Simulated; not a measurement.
**Run report: PbI2, dielectric-response calculation**

PbI2 (3 atoms in the cell), computed with DFT, PBE, plane waves, PAW, no spin polarisation.

The structure derives from an entry of the Crystallography Open Database. The geometry comes from this level: r2scan-rvv10.

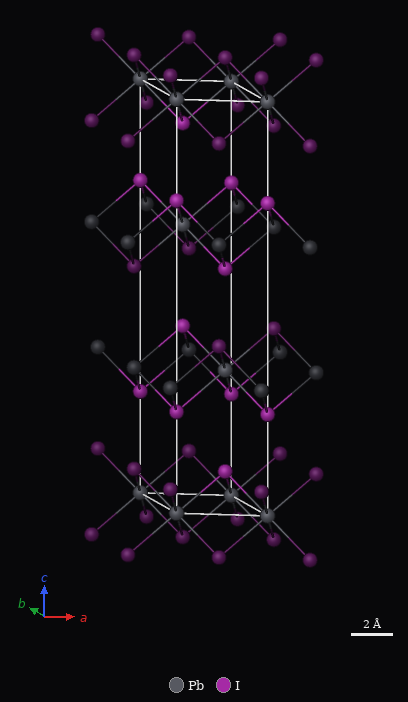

Figure 1. The structure as given in the input (ball-and-stick view of the cell 3 times as large as that of the calculation, set on its symmetry axes, seen slightly off an axis; neighbours outside the cell are drawn fainter). Near neighbours in the crystal (not all of them lie inside the picture): Pb has 6 I at 3.24 Å; I has 3 Pb at 3.24 Å.

## Input
```yaml
crystal:
  lattice:
    - [2.2819410305, 1.3174792682, 7.0785704419]
    - [-2.2819410305, 1.3174792682, 7.0785704419]
    - [0.0, -2.6349585365, 7.0785704419]
  atoms:
    - { symbol: Pb, position: [0.0, 0.0, 0.0] }
    - { symbol: I, position: [0.244926681, 0.244926681, 0.244926681] }
    - { symbol: I, position: [0.755073319, 0.755073319, 0.755073319] }
kpoints:
  mp_grid: { grid: [6, 6, 6] }
hamiltonian:
  xc: pbe
scf:
  occupations: { method: fixed }
dielectric: {}
```

Machine: 2 threads of an x86-64 CPU, shared host.

Command:
```bash
dft run input.yaml --threads 2 --pin off --max-ram 2211MiB --backend cpu --events-out ev --progress --plain --runs-dir out
```

## What the program printed
```
Engine: dft, x86_64-unknown-linux-gnu
Pseudopotentials: kind: paw
Pseudopotential: Pb, paw, valence charge 14, recommended cutoff 420 eV (normal), Pb.paw
Pseudopotential: I, paw, valence charge 17, recommended cutoff 420 eV (normal), I.paw
Functional definition: PBE
  parameter kappa = 0.804
  parameter beta = 0.06672455060314922
  exchange = pbe_x(kappa = kappa, mu = beta*pi^2/3)
  correlation = pbe_c(beta = beta)
Crystal: 3 atoms, lattice volume = 127.687 Å³
Basis set: ecut = 420 eV, 2519 PW (Γ), exchange–correlation on 108×108×108 points (8 copies of the dense FFT grid, shifted against one another)
Bands: 29, of which v1, the nominal top of the filled ones, is band 24 counted from 1 (23 counted from 0)
Symmetry: 12 space group operations
k-points: 68 of 216 (irreducible under 2 space group operations, time reversal used)
Non-local potential: Pb, projectors of the file, l = 0: 2, l = 1: 2, l = 2: 2, l = 3: 2
Non-local potential: I, projectors of the file, l = 0: 2, l = 1: 2, l = 2: 2, l = 3: 2
PAW form: soft (Blöchl's): semilocal exchange-correlation on the pseudo side does not see the compensation charge
PAW one-centre angular grid: Pb, 590 points (default); XC on 64 Gauss nodes
PAW one-centre angular grid: I, 590 points (default); XC on 64 Gauss nodes
Initial density: superposition of atomic densities (neutral atoms: chi_scale 0, normalization atom), corrected by the library's trained network
Initial wavefunctions: pseudopotential atomic-orbital guess
Functional: x = pbe(κ = 0.804, μ = 0.2195149727645171), c = pbe(β = 0.06672455060314922)
SCF iter   1: F=—  HF=-26934.200604 eV  |F-HF|=—  |Δ(HF+E_count)|=         —  Δρ=6.38e-4  dr2=6.28e-4  ethr=1.77e-3  ⟨swp⟩=5.3  Hψ=7315  notcnv=0  defer=181
preconditioner: auto → Resta (q_TF=auto, 2.318 Å⁻¹)  ε∞=2.7  [insulator: Δε(μ)=2.240 eV  Ē_g=13.424 eV  n_scr=28 (ndim 8)  ℏωp=17.4 eV  f_vac=0.127  ε∞_Penn≈2.7]
SCF iter   2: F=—  HF=-26934.198807 eV  |F-HF|=—  |Δ(HF+E_count)|=   1.80e-3  Δρ=4.81e-4  dr2=2.36e-4  ethr=1.31e-6  ⟨swp⟩=3.0  Hψ=5106  notcnv=0  defer=200
SCF iter   3: F=—  HF=-26934.198876 eV  |F-HF|=—  |Δ(HF+E_count)|=   6.89e-5  Δρ=2.51e-4  dr2=4.30e-5  ethr=4.91e-7  ⟨swp⟩=3.0  Hψ=3536  notcnv=0  defer=200
SCF iter   4: F=—  HF=-26934.198951 eV  |F-HF|=—  |Δ(HF+E_count)|=   7.57e-5  Δρ=5.24e-5  dr2=4.18e-6  ethr=8.96e-8  ⟨swp⟩=3.0  Hψ=3536  notcnv=0  defer=163
SCF iter   5: F=—  HF=-26934.199027 eV  |F-HF|=—  |Δ(HF+E_count)|=   7.56e-5  Δρ=2.62e-5  dr2=7.72e-7  ethr=8.72e-9  ⟨swp⟩=3.0  Hψ=3903  notcnv=0  defer=135
SCF iter   6: F=—  HF=-26934.199027 eV  |F-HF|=—  |Δ(HF+E_count)|=   4.76e-7  Δρ=4.05e-6  dr2=2.87e-8  ethr=1.61e-9  ⟨swp⟩=2.0  Hψ=3536  notcnv=0  defer=136
SCF iter   7: F=—  HF=-26934.199027 eV  |F-HF|=—  |Δ(HF+E_count)|=   3.98e-8  Δρ=1.98e-6  dr2=5.52e-9  ethr=5.99e-11  ⟨swp⟩=2.0  Hψ=3536  notcnv=0  defer=136
SCF iter   8: F=—  HF=-26934.199027 eV  |F-HF|=—  |Δ(HF+E_count)|=   3.36e-9  Δρ=8.44e-7  dr2=7.22e-10  ethr=1.15e-11  ⟨swp⟩=3.0  Hψ=3220  notcnv=0  defer=136
SCF iter   9: F=-26934.199027 eV  HF=-26934.199027 eV  |F-HF|=5.09e-11  |Δ(HF+E_count)|=  1.96e-10  Δρ=2.68e-7  dr2=6.53e-11  ethr=1.00e-12  ⟨swp⟩=9.9  Hψ=11166  notcnv=0
SCF 1 converged in 9 iterations: F = -26934.199027 eV  dr2 = 6.53e-11
  greatest PAW one-centre occupation: 0.999 electrons in one spin orbital (limit 2), on the I atom at site 2 (counted from 0), in its partial waves of l = 2
NSCF: frozen V_eff on 5 k-points
DFPT response loops at Γ: preconditioner auto → Resta (q_TF=auto, 2.318 Å⁻¹)  ε∞=5.2 (no band partly filled); β = 1.00, the filter's whole step (`scf.mixing.beta` (0.50) is not read by the response loops at its default; to damp them type it under 1.00, their step now; it binds the ground state too); Broyden in place of MSR1
── the response to a field inside a basis, on 8×8×8 k-points: an SCF that follows is theirs, and a resumed run solves both again ──
Bands: 25, of which v1, the nominal top of the filled ones, is band 24 counted from 1 (23 counted from 0)
k-points: 60 of 512
Initial density: handed on by an earlier stage of this run
Initial wavefunctions: pseudopotential atomic-orbital guess (no wavefunctions were taken with the density)
Eigensolver: Dense (60 Hₖ)
SCF iter   1: F=—  HF=-26934.189211 eV  |F-HF|=—  |Δ(HF+E_count)|=         —  Δρ=5.57e-5  dr2=1.57e-6  ethr=1.00e-1
preconditioner: auto → Resta (q_TF=auto, 2.318 Å⁻¹)  ε∞=3.2  [insulator: Δε(μ)=2.270 eV  Ē_g=11.724 eV  n_scr=28 (ndim 8)  ℏωp=17.4 eV  f_vac=0.127  ε∞_Penn≈3.2]
SCF iter   2: F=—  HF=-26934.189214 eV  |F-HF|=—  |Δ(HF+E_count)|=   2.76e-6  Δρ=3.04e-5  dr2=4.49e-7  ethr=3.27e-9
SCF iter   3: F=-26934.189215 eV  HF=-26934.189215 eV  |F-HF|=2.63e-8  |Δ(HF+E_count)|=   1.30e-6  Δρ=4.31e-6  dr2=3.38e-8  ethr=9.36e-10
SCF 1 converged in 3 iterations: F = -26934.189215 eV  dr2 = 3.38e-8
DFPT response loops at Γ: preconditioner auto → Resta (q_TF=auto, 2.318 Å⁻¹)  ε∞=5.1 (no band partly filled); β = 1.00, the filter's whole step (`scf.mixing.beta` (0.50) is not read by the response loops at its default; to damp them type it under 1.00, their step now; it binds the ground state too); Broyden in place of MSR1
SCF converged after 9 iterations
Free energy (F): -26934.199027 eV
Harris-Foulkes:  -26934.199027 eV  (|F-HF|=5.09e-11)
Internal energy: -26934.199027 eV  (E = F + TS)
E sigma→0 (E₀):  -26934.199027 eV
Fermi energy:    4.971999 eV
--- Per-component energies (eV) ---
  E_band       = -880.221743
  E_kinetic    = 663.758545
  E_local      = -5547.583749  (includes V_loc(G=0)·N_el)
  E_nonlocal   = 167.997012
  E_hartree    = 2693.608954
  E_xc         = -477.007441
  E_vxc        = -389.409602  (∫ρ·V_xc dr)
  E_paw        = -20034.809466  (= ΣΔE_a)
  E_vpaw       = -1162.202431  (= ΣTr[D̂ρ^β])
  E_aug_tail   = 0.000032  (compensation charges beyond the density's cutoff)
  E_ewald      = -4400.162913
  E_smearing   = -0.000000  (= −TS)
  E_closure    = 0.000000  (closes the sum)
  Σ components = -26934.199027   (vs F -26934.199027, Δ=0.00e0)
--- Band table (eV; the first three rows and the last of 68) ---
  k-point 0: bands = ["-38.9367", "-38.9366", "-38.9363", "-38.9363", "-38.9361", "-38.9361", "-38.9311", "-38.9311", "-38.9311", "-38.9311", "-11.2028", "-11.2028", "-11.1885", "-11.1821", "-11.1821", "-7.2036", "-6.5017", "-1.9592", "3.7814", "3.9836", "3.9836", "4.0539", "4.0539", "4.1635", "7.4205", "8.1857", "8.1857", "11.2204", "12.3692"]
  k-point 1: bands = ["-38.9367", "-38.9366", "-38.9363", "-38.9363", "-38.9361", "-38.9361", "-38.9311", "-38.9311", "-38.9311", "-38.9310", "-11.2115", "-11.1994", "-11.1863", "-11.1835", "-11.1810", "-7.0800", "-6.4528", "-2.0261", "2.8185", "3.3323", "3.6791", "4.0569", "4.1840", "4.7317", "7.8196", "8.2116", "8.4612", "11.6369", "12.0913"]
  k-point 2: bands = ["-38.9366", "-38.9366", "-38.9363", "-38.9363", "-38.9362", "-38.9361", "-38.9311", "-38.9311", "-38.9310", "-38.9309", "-11.2308", "-11.1958", "-11.1892", "-11.1773", "-11.1755", "-6.7733", "-6.3843", "-2.2542", "2.2068", "2.6647", "3.2927", "3.8066", "3.9153", "4.5986", "8.0732", "8.8721", "8.9628", "11.0534", "12.3396"]
  k-point 67: bands = ["-38.9367", "-38.9367", "-38.9363", "-38.9363", "-38.9362", "-38.9362", "-38.9311", "-38.9311", "-38.9311", "-38.9311", "-11.2027", "-11.2027", "-11.1884", "-11.1821", "-11.1821", "-7.0432", "-6.7163", "-1.8004", "3.0647", "3.8205", "3.8205", "4.2245", "4.2245", "4.9720", "7.2128", "8.2241", "8.2241", "11.2591", "12.7004"]
--- Dielectric response (ions clamped): 3 representative field directions + reference, inside a basis on a mesh of 512 k-points (Σ response iterations 18) ---
  ε∞ (high-frequency dielectric tensor):
        6.445937     0.000000     0.000000
        0.000000     6.445937     0.000000
        0.000000     0.000000     4.853946
  Born effective charges Z* (e; rows j = field, columns β = displacement):
    site 0:
         3.96398    0.00000    0.00000
         0.00000    3.96398    0.00000
        -0.00000    0.00000    1.83377
    site 1:
        -1.98199   -0.00000   -0.00000
        -0.00000   -1.98199   -0.00000
         0.00000   -0.00000   -0.91689
    site 2:
        -1.98199   -0.00000   -0.00000
        -0.00000   -1.98199   -0.00000
         0.00000   -0.00000   -0.91689
  Z* charge neutrality: 2.154e-3 e pre-enforcement
  solved inside a basis spanned on kpoints, on 8×8×8 k-points, its susceptibility summed on 10×10×10: ε∞ is read to err by 1.9e-2, Z* by 1.9e-2 e (field_mesh: kpoints solves on kpoints); Z* is corrected for what the basis lacks
```

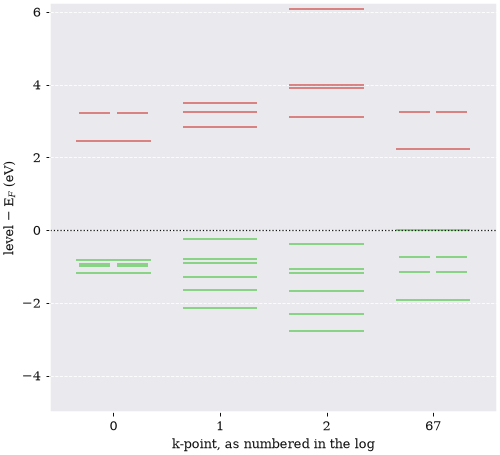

Figure 2. Kohn–Sham levels near the Fermi level (dotted) at the few k-points that the log prints; levels within 0.02 eV of each other stand side by side. Among these points the highest filled and lowest empty levels are 2.24 eV apart, which is the gap on the mesh.

## Results in brief

- outcome: converged
- space group (tolerance 0.01 Å): R-3m (166)
- electrons treated: 48
- free energy: −26934.1990 eV
- Fermi energy: 4.972 eV
- gap on the k-point mesh: 2.24 eV
- ε∞ (xx, yy, zz): 6.45, 6.45, 4.85
- Born charges (mean of the diagonal): Pb1 (3.25 e); I2, I3 (−1.63 e)
- wall time: 77 s (CPU time 2.5 min)
- peak memory: 1.5 GiB

Spin–orbit coupling is left out, which matters for Pb.
